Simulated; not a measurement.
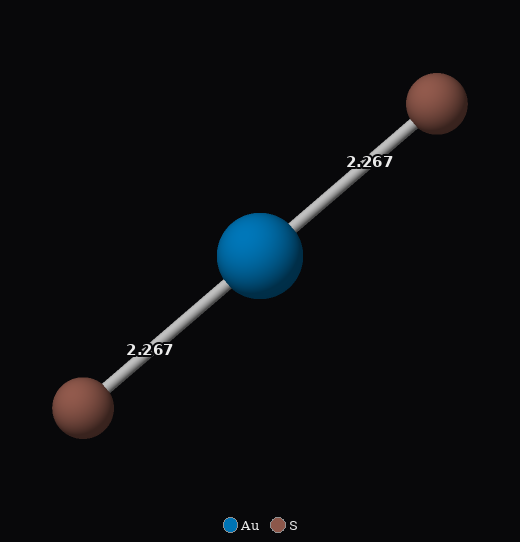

The surroundings of site Au1 (at 0.250, 0.250, 0.250) in Au₂S in space group Pn-3m, with bond lengths in Å.

The cell is taken from the geometry relaxed with DFT PBEsol, scalar-relativistic, plane waves, PAW.

```xyz
6
Lattice="5.2361 0.0000 0.0000 0.0000 5.2361 0.0000 0.0000 0.0000 5.2361" Properties=species:S:1:pos:R:3 pbc="T T T"
S     0.0000    0.0000    0.0000
S     2.6181    2.6181    2.6181
Au    1.3090    1.3090    1.3090
Au    1.3090    3.9271    3.9271
Au    3.9271    3.9271    1.3090
Au    3.9271    1.3090    3.9271
```

Bond valence s = exp((R0 − d)/b), R0 fitted to published crystal structures with b = 0.37 Å; R0 in Å: Au+–S 2.042.

Q: Calculate the bond-valence sum of Au1 from the bonds drawn.

A: 2 × 0.544 = 1.09 v.u., against a formal valence of 1: a close match.

Q: And over the whole structure?

A:
```
site              x, y, z  formal valence  bond-valence sum  difference
  S1  0.000, 0.000, 0.000              −2              2.20        0.20
 Au1  0.250, 0.250, 0.250              +1              1.10        0.10
```

These sums include all anions within 5 Å. The global instability index (root mean square of the differences over all atoms) is 0.14 v.u.: moderate strain, common in real structures.

Run time: the PBEsol cell relaxation behind this (6 atoms in its input) needed 28 s (wall time) on one thread of Arm Neoverse V2. Command: `dft run input.yaml --threads 1 --pin off --max-ram 2560MiB --backend cpu --events-out ev --progress --plain --runs-dir out`. The host was shared with other jobs. The program was a development build.
